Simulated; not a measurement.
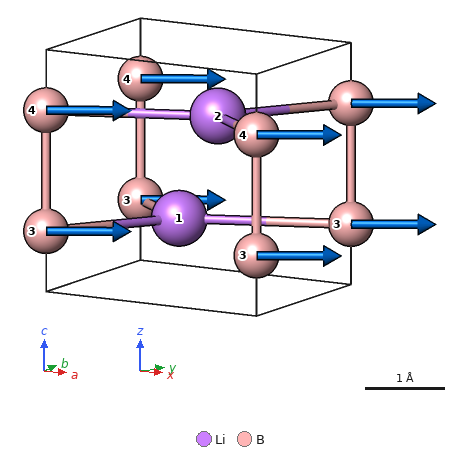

Crystalline LiB (P6_3/mmc): the whole B sublattice is shifted rigidly, along Cartesian [1 1 0], all else fixed. The picture shows the reference cell. The blue arrows give the direction of positive displacement. A ball-and-stick model of the cell of the calculation, seen slightly off an axis.

The calculation used DFT PBEsol, scalar-relativistic, plane waves, PAW. Set-up: plane-wave cutoff 420 eV; k-point mesh 12 × 12 × 16; occupations gaussian; smearing width 0.15 eV; no spin polarisation. Energies (free energies at the smearing named) are counted from the relaxed crystal.

```
Li B
1.0
     3.98628    0.00000    0.00000
    -1.99314    3.45222    0.00000
     0.00000    0.00000    3.10697
Li B
2 2
Direct
  0.33333 0.66667 0.25000
  0.66667 0.33333 0.75000
  0.00000 0.00000 0.25000
  0.00000 0.00000 0.75000
```

Q: Predict the energy profile (the displacement: −0.1000, −0.0750, −0.0500, −0.0250, 0.0000, 0.0125, 0.0250, 0.0375, 0.0500, 0.0625, 0.0750, 0.0875, 0.1000 Å).

A:
```tsv
displacement (Å)	ΔE (meV/cell)
−0.1000	25.9
−0.0750	14.5
−0.0500	6.4
−0.0250	1.6
0.0000	0.0
0.0125	0.4
0.0250	1.6
0.0375	3.6
0.0500	6.4
0.0625	10.1
0.0750	14.5
0.0875	19.8
0.1000	25.9
```

Points that are alike by symmetry were computed once.

Of the computed points the lowest is at the displacement 0.00 Å, 0.0 meV/cell. The end points stand at 25.9 meV/cell (−0.10 Å) and 25.9 meV/cell (0.10 Å). A fit over the points gives a curvature at zero of about 5.1 eV/Å² per cell. The well is symmetric. The distortion takes the space group from P6_3/mmc to Pm.

Timing: 9 of the runs behind this (PBEsol single point; inputs of 4 atoms) took 4.7 to 39 s of wall time each (median 27 s), on one thread of Arm Neoverse V1. Launch command: `dft run input.yaml --threads 1 --pin off --max-ram 2560MiB --backend cpu --events-out ev --progress --plain --runs-dir out`. The hosts were shared with other jobs. The program was a development build.
